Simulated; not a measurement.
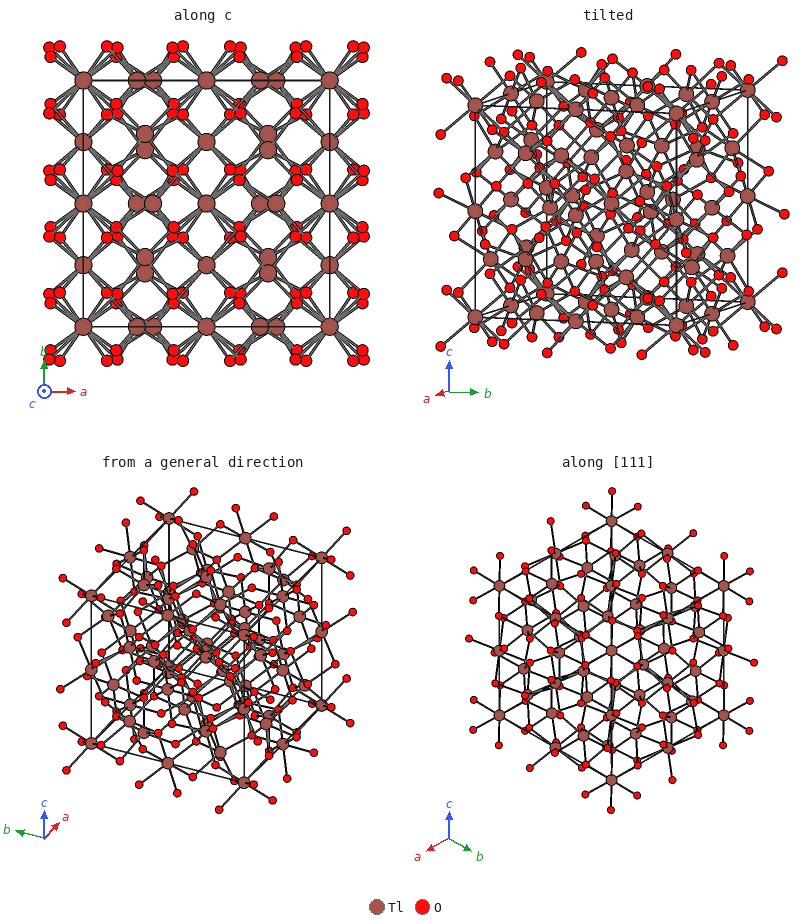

The crystal in a ball-and-stick representation, seen along the c axis, slightly off an axis, from a general direction and along [111]. The frame is the conventional unit cell; atoms at its boundary are shown with their periodic copies. A few atoms beyond the faces are included.

The lattice constants are a = 10.617 Å, b = 10.617 Å, c = 10.617 Å, α = 90.00°, β = 90.00°, γ = 90.00°.

The composition is Tl2O3.

Give the crystal system and centring.

Answer. Body-centred cubic.

How many neighbours does Tl have, and of what kind?

Answer. Six O at about 2.2 to 2.3 Å.

What is O bonded to?

Answer. Four Tl in a distorted tetrahedral arrangement at about 2.2 to 2.3 Å.

What is the topology of the bonding, in broad terms?

Answer. The bonds build a three-dimensional framework.

Starting structure: a structure listed in the Materials Project. Earlier steps of the study may have refined or changed the cell and positions. It was run through an electronic-structure code as a DFT input.

At this level of theory the cell isn't at rest (compressed, at 5 GPa), so its distances can differ from those at equilibrium, the more so the softer the solid.

The PBE single point behind this (40 atoms in its input) needed 9.7 s of wall time on 4 threads of Intel Xeon 6975P-C (Granite Rapids), with a peak memory of 2.9 GiB. Command: `dft run input.yaml --threads 4 --pin off --max-ram 10240MiB --backend cpu --events-out ev --progress --plain --runs-dir out`. The host was shared, so the time is rough. The program was a development build.
